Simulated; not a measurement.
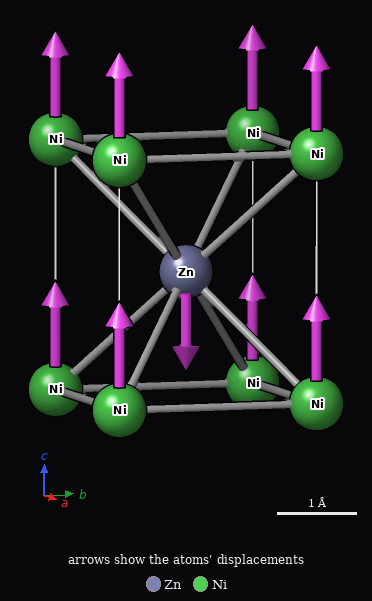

Lattice vibrations of solid ZnNi at 0.98 times its rest volume, space group P4/mmm (No. 123), at the zone centre. The optical levels lie at 232 (×2), 278 cm⁻¹. One mode is drawn. The pink arrows are the displacements of the atoms (eigenvector over the root of the mass), of arbitrary overall length and sign. A ball-and-stick model of the cell of the calculation, seen slightly off an axis.

These are results of DFT PBEsol, scalar-relativistic, plane waves, PAW, not measurements. Settings: plane-wave cutoff 420 eV; k-point mesh 16 × 16 × 14; occupations fermi dirac; smearing width 0.15 eV; no spin polarisation.

The frequencies depend somewhat on the k-mesh and the smearing.

**To which level does it belong?**

The level at 278 cm⁻¹. This is the A₂u mode, the highest optical level, infrared-active by symmetry. The Ni sublattice moves against the Zn sublattice, along c; the kinetic energy is shared as Ni 53 %, Zn 47 %. In this calculation the crystal has no gap, so free carriers would screen its infrared response.

Limits of the set-up: an element that often carries a moment was run without spin polarisation.

Timing: the PBEsol phonon run behind this took 1.9 min (wall time) on one thread of Arm Neoverse V2, with a peak memory of 1.2 GiB. Command: `dft run input.yaml --threads 1 --pin off --max-ram 3072MiB --backend cpu --events-out ev --progress --plain --runs-dir out`. The host was shared, and the program was a development build.
